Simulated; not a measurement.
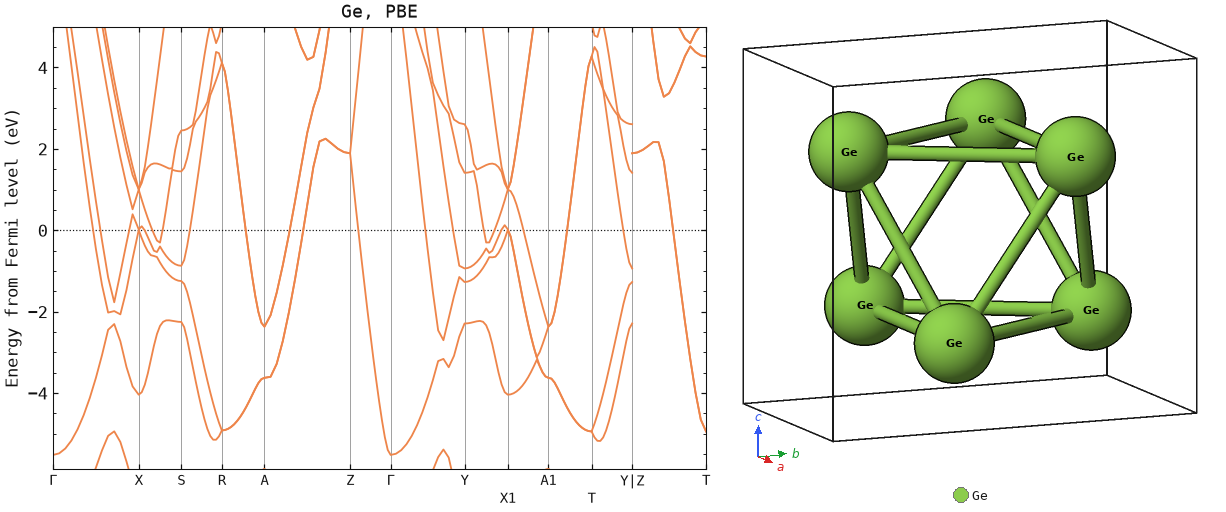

Band structure, beside the structure. Energies are counted from the Fermi level.

This input was run:

```yaml
crystal:
  lattice:
    - [1.488052925, -2.59468961, 0.0]
    - [1.488052925, 2.59468961, 0.0]
    - [0.0, 0.0, 4.72759579]
  atoms:
    - { symbol: Ge, position: [0.33344663, 0.66655337, 0.25] }
    - { symbol: Ge, position: [0.66655337, 0.33344663, 0.75] }
hamiltonian:
  xc: pbe
  pseudopotentials: { kind: paw }
kpoints:
  mp_grid: { grid: [10, 10, 6] }
  band_path:
    path:
      - [[0.0, 0.0, 0.0], [0.3322253894, 0.3322253894, 0.0], [0.0, 0.5, 0.0], [0.0, 0.5, 0.5], [0.3322253894, 0.3322253894, 0.5], [0.0, 0.0, 0.5], [0.0, 0.0, 0.0], [-0.5, 0.5, 0.0], [-0.3322253894, 0.6677746106, 0.0], [-0.3322253894, 0.6677746106, 0.5], [-0.5, 0.5, 0.5], [-0.5, 0.5, 0.0]]
      - [[0.0, 0.0, 0.5], [-0.5, 0.5, 0.5]]
    npoints: 14
scf:
  occupations: { method: fermi_dirac, width: 0.05 }
  n_extra_bands: 6
output:
  forces: true
  stress: true
  eigenvalues: true
  fatbands: false
  write_density: true
  write_potential: true
  elf: true
  volumetric_format: npy
```

System: Ge, space group Cmcm, close to P6_3/mmc, 2 atoms in the primitive cell.

Computed with an electronic-structure code: PBE, built-in PAW, no spin polarisation, no spin-orbit coupling, 10×10×6 k mesh, 420 eV cutoff, Fermi-Dirac smearing of 0.05 eV.

Does this material conduct, going by its bands?

Answer. A metal: bands cross the Fermi level along this path.

The k mesh is thin for a metal, so its Fermi level is uncertain. The cell is at 4 GPa in this functional. This isn't the form of Ge at room conditions, which is diamond. Bands are joined in order of energy, so crossings between the computed points show as kinks or gaps. In reduced coordinates of the cell that was run, X is (0.332, 0.332, 0), S is (0, 0.5, 0), R is (0, 0.5, 0.5), A is (0.332, 0.332, 0.5), Z is (0, 0, 0.5), Y is (−0.5, 0.5, 0), X1 is (−0.332, 0.668, 0), A1 is (−0.332, 0.668, 0.5) and T is (−0.5, 0.5, 0.5).

Timing: the PBE band structure behind this (2 atoms in its input) took 5 s of wall time on 2 threads of Arm Neoverse V1, with a peak memory of 0.37 GiB. Launch command: `dft run input.yaml --threads 2 --pin off --max-ram 5632MiB --backend cpu --events-out ev --progress --plain --runs-dir out`. The host was shared, so the time is rough. The program was a development build.
